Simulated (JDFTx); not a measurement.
## Single-point calculation at one volume of an equation of state of AlNi

System: AlNi (Pm-3m, 2 atoms in the cell).
Method: Kohn-Sham DFT of a periodic cell, RPBE, PseudoDojo-SR-PBE-0.5-standard, spin-polarised (JDFTx 1.7.0 (patched build)).

The structure derives from an entry of the Crystallography Open Database. It belongs to a series of runs on one base structure; here: volume scaled by 0.98.

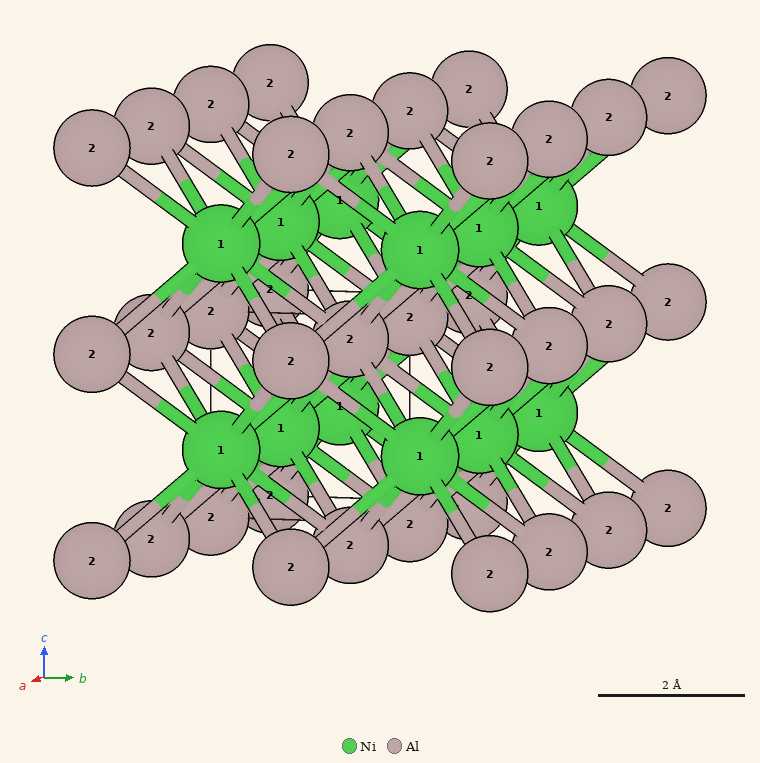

Figure 1. The structure as given in the input (ball-and-stick view of the cell of the calculation, repeated 3 × 2 × 2, seen slightly off an axis; atoms are numbered from 1 in the order of the input). An atom can appear more than once, as a periodic image. Near neighbours in the periodic cell (some may lie outside the picture): Ni has 8 Al at 2.48 Å; Al has 8 Ni at 2.48 Å.

### Summary

| quantity | value |
| --- | --- |
| outcome | converged |
| space group (tolerance 0.01 Å) | Pm-3m (221) |
| electrons treated | 21 |
| free energy | −4524.6092 eV |
| Fermi energy | 14.584 eV |
| gap on the k-point mesh | none (metallic) |
| net moment of the cell | 0.00 μB |
| integrated absolute moment | 0.00 μB |
| pressure | 8.12 GPa |
| largest force (length of the vector) | under 0.001 eV/Å |
| hardware | 1 thread of Arm Neoverse V2, 24 GiB of memory available, shared host |
| wall time | 2.7 min |
| peak memory | 0.2 GiB |

The cell is under a pressure of 8.1 GPa at this level, so it is not at its volume of zero pressure.

### Input file
```
lattice \
    5.4077609314     0.0000000000     0.0000000000 \
    0.0000000000     5.4077609314     0.0000000000 \
    0.0000000000     0.0000000000     5.4077609314
coords-type Lattice
ion Ni     0.5000000000     0.5000000000     0.5000000000 1
ion Al     0.0000000000     0.0000000000     0.0000000000 1

ion-species pseudo/Ni.upf
ion-species pseudo/Al.upf
elec-cutoff 49 392
elec-ex-corr gga-x-rpbe gga-c-pbe
kpoint-folding 9 9 9
elec-smearing Fermi 0.0018374661
elec-n-bands 17
spintype z-spin
initial-magnetic-moments Ni 1
elec-initial-magnetization 1 no
electronic-SCF nIterations 100 energyDiffThreshold 1e-09
electronic-minimize nIterations 30 energyDiffThreshold 1e-7
forces-output-coords Cartesian

dump-name run.$VAR
dump End Ecomponents EigStats BandEigs Kpoints Forces Stress ElecDensity Dtot
```

Run as:
```bash
jdftx -c 1 -i AlNi.in -o AlNi.out
```

### Output
```
*************** JDFTx 1.7.0 (patched build) ***************

Input parsed successfully to the following command list (including defaults):
[... the input with its defaults ...]

---------- Setting up symmetries ----------

Found 48 point-group symmetries of the bravais lattice
Found 48 space-group symmetries with basis
Applied RMS atom displacement 0 bohrs to make symmetries exact.

---------- Initializing the Grid ----------
R =
[      5.40776            0            0  ]
[            0      5.40776            0  ]
[            0            0      5.40776  ]
unit cell volume = 158.144
G =
[    1.16188          0          0  ]
[          0    1.16188          0  ]
[          0          0    1.16188  ]
Minimum fftbox size, Smin = [  52  52  52  ]
Chosen fftbox size, S = [  54  54  54  ]

---------- Initializing tighter grid for wavefunction operations ----------
R =
[      5.40776            0            0  ]
[            0      5.40776            0  ]
[            0            0      5.40776  ]
unit cell volume = 158.144
G =
[    1.16188          0          0  ]
[          0    1.16188          0  ]
[          0          0    1.16188  ]
Minimum fftbox size, Smin = [  36  36  36  ]
Chosen fftbox size, S = [  36  36  36  ]

---------- Exchange Correlation functional ----------
Initialized LibXC exchange functional 'Hammer, Hansen, and Norskov'
Initialized LibXC correlation functional 'Perdew, Burke & Ernzerhof'

---------- Setting up pseudopotentials ----------
Width of ionic core gaussian charges (only for fluid interactions / plotting) set to 0

Reading pseudopotential file 'pseudo/Ni.upf':
  'Ni' pseudopotential, 'PBE' functional
  Generated using ONCVPSP code by D. R. Hamann
  18 valence electrons, 4 orbitals, 6 projectors, 1001 radial grid points, with lMax = 2
    3S    l: 0   occupation:  2.0   eigenvalue: -4.081355
    3P    l: 1   occupation:  6.0   eigenvalue: -2.623460
    3D    l: 2   occupation:  8.0   eigenvalue: -0.326118
    4S    l: 0   occupation:  2.0   eigenvalue: -0.207378
  Core radius for overlap checks: 1.60 bohrs.

Reading pseudopotential file 'pseudo/Al.upf':
  'Al' pseudopotential, 'PBE' functional
  Generated using ONCVPSP code by D. R. Hamann
  3 valence electrons, 2 orbitals, 6 projectors, 1001 radial grid points, with lMax = 2
    3S    l: 0   occupation:  2.0   eigenvalue: -0.284914
    3P    l: 1   occupation:  1.0   eigenvalue: -0.099668
  Core radius for overlap checks: 1.74 bohrs.

Initialized 2 species with 2 total atoms.

Folded 1 k-points by 9x9x9 to 729 k-points.

---------- Setting up k-points, bands, fillings ----------
Reduced to 35 k-points under symmetry.
Computing the number of bands and number of electrons
Calculating initial fillings.
nElectrons:  21.000000   nBands: 17   nStates: 70

----- Setting up reduced wavefunction bases (one per k-point) -----
average nbasis = 2590.739 , ideal nbasis = 2590.840

---------- Setting up ewald sum ----------
Optimum gaussian width for ewald sums = 1.922011 bohr.
Real space sum over 1331 unit cells with max indices [  5  5  5  ]
Reciprocal space sum over 2197 terms with max indices [  6  6  6  ]

---------- Allocating electronic variables ----------
Initializing wave functions:  linear combination of atomic orbitals
Note: number of bands (17) exceeds available atomic orbitals (14)
Ni (M=1) pseudo-atom majority spin occupations:   s ( 1 0.5 )  p ( 3 )  d ( 5 )
Ni (M=1) pseudo-atom minority spin occupations:   s ( 1 0 )  p ( 3 )  d ( 4.5 )
Al pseudo-atom occupations:   s ( 2 )  p ( 1 )
	FillingsUpdate:  mu: +1.296504330  nElectrons: 21.000000  magneticMoment: [ Abs: 0.13418  Tot: -0.12871 ]
LCAOMinimize: Iter:   0  F: -163.8595304579626770  |grad|_K:  9.003e-03  alpha:  1.000e+00
	FillingsUpdate:  mu: +1.292619190  nElectrons: 21.000000  magneticMoment: [ Abs: 0.14538  Tot: -0.14035 ]
LCAOMinimize: Iter:   1  F: -163.9494176561656786  |grad|_K:  8.957e-03  alpha:  5.359e-02  linmin: -6.144e-02  cgtest:  9.489e-01
LCAOMinimize: 	Wrong curvature in test step, increasing alphaT to 1.607813e-01.
[... 50 lines of inner loops ...]
LCAOMinimize: Iter:  20  F: -166.1987038099762515  |grad|_K:  1.765e-06  alpha:  7.852e-01  linmin: -7.880e-05  cgtest:  4.453e-04
	FillingsUpdate:  mu: +0.571498678  nElectrons: 21.000000  magneticMoment: [ Abs: 0.02462  Tot: +0.01284 ]
LCAOMinimize: Iter:  21  F: -166.1987038445922451  |grad|_K:  1.816e-06  alpha:  1.099e+00  linmin:  8.267e-05  cgtest: -1.313e-04
LCAOMinimize: Converged (|Delta F|<1.000000e-06 for 2 iters).

-------- Electronic minimization -----------
Will mix electronic density at each iteration.
	FillingsUpdate:  mu: +0.571498678  nElectrons: 21.000000  magneticMoment: [ Abs: 0.02462  Tot: +0.01284 ]
	FillingsUpdate:  mu: +0.565296533  nElectrons: 21.000000  magneticMoment: [ Abs: 0.02462  Tot: +0.01284 ]
SCF: Cycle:  0   F: -166.209422066361611   dF: -1.072e-02   |Residual|: 2.462e-01   |deigs|: 3.885e-01
	FillingsUpdate:  mu: +0.505603781  nElectrons: 21.000000  magneticMoment: [ Abs: 0.01079  Tot: +0.00689 ]
SCF: Cycle:  1   F: -166.176671552647662   dF: +3.275e-02   |Residual|: 2.553e-01   |deigs|: 7.618e-02
	FillingsUpdate:  mu: +0.536803870  nElectrons: 21.000000  magneticMoment: [ Abs: 0.00670  Tot: +0.00446 ]
SCF: Cycle:  2   F: -166.276171238890328   dF: -9.950e-02   |Residual|: 2.083e-02   |deigs|: 4.402e-02
	FillingsUpdate:  mu: +0.538109746  nElectrons: 21.000000  magneticMoment: [ Abs: 0.00229  Tot: -0.00042 ]
SCF: Cycle:  3   F: -166.275989196646975   dF: +1.820e-04   |Residual|: 1.610e-02   |deigs|: 1.433e-03
	FillingsUpdate:  mu: +0.535345428  nElectrons: 21.000000  magneticMoment: [ Abs: 0.00099  Tot: -0.00055 ]
SCF: Cycle:  4   F: -166.276288814239081   dF: -2.996e-04   |Residual|: 4.565e-03   |deigs|: 3.178e-03
	FillingsUpdate:  mu: +0.535903264  nElectrons: 21.000000  magneticMoment: [ Abs: 0.00047  Tot: -0.00002 ]
SCF: Cycle:  5   F: -166.276320616427455   dF: -3.180e-05   |Residual|: 9.437e-04   |deigs|: 6.587e-04
	FillingsUpdate:  mu: +0.535944826  nElectrons: 21.000000  magneticMoment: [ Abs: 0.00027  Tot: +0.00014 ]
SCF: Cycle:  6   F: -166.276321454201451   dF: -8.378e-07   |Residual|: 2.661e-04   |deigs|: 7.713e-05
	FillingsUpdate:  mu: +0.535954529  nElectrons: 21.000000  magneticMoment: [ Abs: 0.00015  Tot: +0.00009 ]
SCF: Cycle:  7   F: -166.276321640514936   dF: -1.863e-07   |Residual|: 9.048e-05   |deigs|: 3.050e-05
	FillingsUpdate:  mu: +0.535963814  nElectrons: 21.000000  magneticMoment: [ Abs: 0.00006  Tot: +0.00003 ]
SCF: Cycle:  8   F: -166.276321696191530   dF: -5.568e-08   |Residual|: 2.688e-05   |deigs|: 2.670e-05
	FillingsUpdate:  mu: +0.535958061  nElectrons: 21.000000  magneticMoment: [ Abs: 0.00002  Tot: +0.00001 ]
SCF: Cycle:  9   F: -166.276321710823055   dF: -1.463e-08   |Residual|: 1.379e-05   |deigs|: 2.281e-05
	FillingsUpdate:  mu: +0.535958103  nElectrons: 21.000000  magneticMoment: [ Abs: 0.00001  Tot: -0.00000 ]
SCF: Cycle: 10   F: -166.276321716198993   dF: -5.376e-09   |Residual|: 6.740e-06   |deigs|: 8.306e-05
	FillingsUpdate:  mu: +0.535957990  nElectrons: 21.000000  magneticMoment: [ Abs: 0.00000  Tot: +0.00000 ]
SCF: Cycle: 11   F: -166.276321717438947   dF: -1.240e-09   |Residual|: 6.781e-06   |deigs|: 3.069e-05
	FillingsUpdate:  mu: +0.535957012  nElectrons: 21.000000  magneticMoment: [ Abs: 0.00000  Tot: +0.00000 ]
SCF: Cycle: 12   F: -166.276321717908075   dF: -4.691e-10   |Residual|: 1.773e-06   |deigs|: 1.338e-05
	FillingsUpdate:  mu: +0.535957100  nElectrons: 21.000000  magneticMoment: [ Abs: 0.00000  Tot: +0.00000 ]
SCF: Cycle: 13   F: -166.276321718020682   dF: -1.126e-10   |Residual|: 8.770e-07   |deigs|: 9.890e-06
SCF: Converged (|Delta E|<1.000000e-09 for 2 iters).

Setting wave functions to eigenvectors of Hamiltonian

# Stress tensor in Cartesian coordinates [Eh/a0^3]:
[ -0.000276003            0            0  ]
[            0 -0.000276003            0  ]
[            0            0 -0.000276003  ]

# Ionic positions in lattice coordinates:
ion Ni   0.500000000000000   0.500000000000000   0.500000000000000 1
ion Al   0.000000000000000   0.000000000000000   0.000000000000000 1

# Forces in Cartesian coordinates:
force Ni  -0.000000000000000  -0.000000000000000   0.000000000000000 1
force Al  -0.000000000000000   0.000000000000000  -0.000000000000000 1

# Energy components:
   Eewald =      -95.3656382479036466
       EH =       63.6442971465906595
     Eloc =     -169.7880462721998924
      Enl =      -26.1637462684841928
      Exc =      -22.6627167887550094
 Exc_core =        3.9235377191591594
       KE =       80.1362300195526274
-------------------------------------
     Etot =     -166.2760826920402906
       TS =        0.0002390259803869
-------------------------------------
        F =     -166.2763217180206823

IonicMinimize: Iter:   0  F: -166.276321718020682  |grad|_K:        nan
IonicMinimize: None of the convergence criteria satisfied after 0 iterations.

#--- Lowdin population analysis ---
# oxidation-state Ni +0.556
# magnetic-moments Ni +0.000
# oxidation-state Al -0.377
# magnetic-moments Al -0.000

Dumping 'run.eigStats' ...
	eMin: -3.264437 at state 0 ( [ +0.000000 +0.000000 +0.000000 ] spin 1 )
	HOMO: +0.533650 at state 42 ( [ +0.000000 +0.111111 +0.333333 ] spin -1 )
	mu  : +0.535957
	LUMO: +0.537905 at state 17 ( [ +0.111111 +0.111111 +0.333333 ] spin 1 )
	eMax: +1.309194 at state 0 ( [ +0.000000 +0.000000 +0.000000 ] spin 1 )
	HOMO-LUMO gap: +0.004254
	Optical gap  : +0.038605 at state 68 ( [ +0.333333 +0.444444 +0.444444 ] spin -1 )
Done!
```
